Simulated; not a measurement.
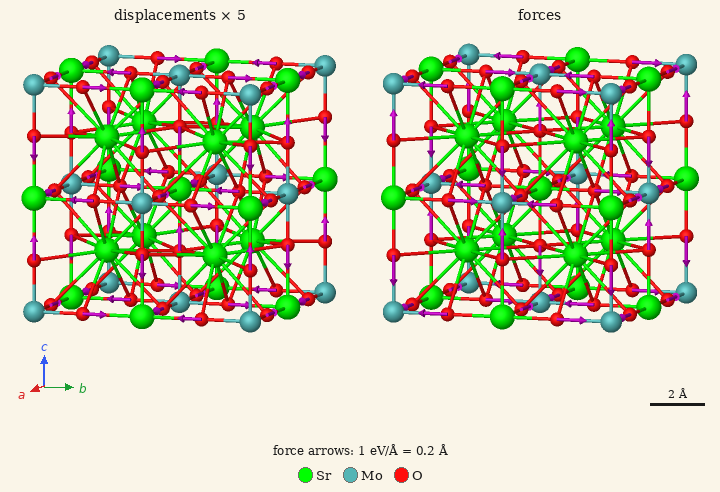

Left: crystalline Sr₃MoO₆ (set up in Fm-3m) in its unrelaxed database cell, with purple arrows for the displacements applied to it (without the part that the change of the cell carries along). Right: the displaced structure with the computed forces. Besides, all lengths are scaled by +0.6 % (volume +1.8 %). A ball-and-stick model of the conventional cell (4 times the calculation's cell), seen slightly off an axis. Lengths and directions refer to the drawn axes.

Level of theory: DFT PBE, scalar-relativistic, plane waves, PAW. Set-up: plane-wave cutoff 420 eV; k-point mesh 6 × 6 × 6; occupations gaussian; smearing width 0.02 eV; no spin polarisation.

Describe the distortion and the response.

The O atoms are displaced by 0.19 Å relative to the cell. No relaxation follows. Among the bonded contacts that change: Mo–O 1.938 → 2.145 Å, O–Sr 2.357 → 2.177 Å, O–Sr 3.044 → 3.056 Å. The space group stays Fm-3m (No. 225). Energy change: +411 meV per atom. The pressure goes from −2.4 to −7.0 GPa. The largest forces, 6 eV/Å, act on 6 O atoms of the calculation's cell. The forces point straight back along the displacements (cosine −1.00).

Time and hardware: of two timed runs behind this (PBE single point; inputs of 10 atoms), the shorter took 7.5 s of wall time and the longer 8.8 s, on 2 threads of Arm Neoverse N1. Launch command: `dft run input.yaml --threads 2 --pin off --max-ram 3584MiB --backend cpu --events-out ev --progress --plain --runs-dir out`. The hosts were shared with other jobs. The program was a development build.
